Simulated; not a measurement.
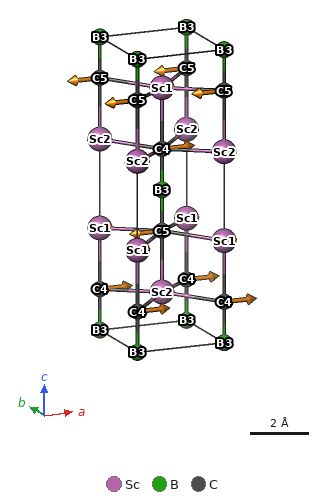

Normal modes of crystalline Sc2BC2 at 1.02 times its rest volume, space group I4/mmm (No. 139), at the zone centre. The optical levels lie at 213 (×2), 312, 369 (×2), 421 (×2), 423, 517 (×2), 919, 1332 cm⁻¹. One mode is drawn. The orange arrows give the relative displacements of the atoms. Style: ball-and-stick. Shown: the conventional cell (2 times the calculation's cell), slightly off an axis. Lengths and directions refer to the drawn axes.

These are results of DFT LDA, scalar-relativistic, plane waves, PAW, not measurements. Set-up: plane-wave cutoff 420 eV; k-point mesh 16 × 16 × 16; occupations fermi dirac; smearing width 0.15 eV; no spin polarisation.

The frequencies depend somewhat on the k-mesh and the smearing.

**Which of these frequencies is the drawn mode's?**

The level at 421 cm⁻¹. This is the E_g mode (doubly degenerate; one member of the set is drawn), optical level 4 of 8, counted from below, Raman-active by symmetry. The B atoms stay at rest; atoms of one kind move against one another, with no net shift of any sublattice; the kinetic energy is shared as C 92 %, Sc 8 %.

The LDA phonon run behind this took 12 min on one thread of Intel Xeon 6975P-C (Granite Rapids), with a peak memory of 2.5 GiB. Command: `dft run input.yaml --threads 1 --pin off --max-ram 3072MiB --backend cpu --events-out ev --progress --plain --runs-dir out`. The host was shared, and the program was a development build.
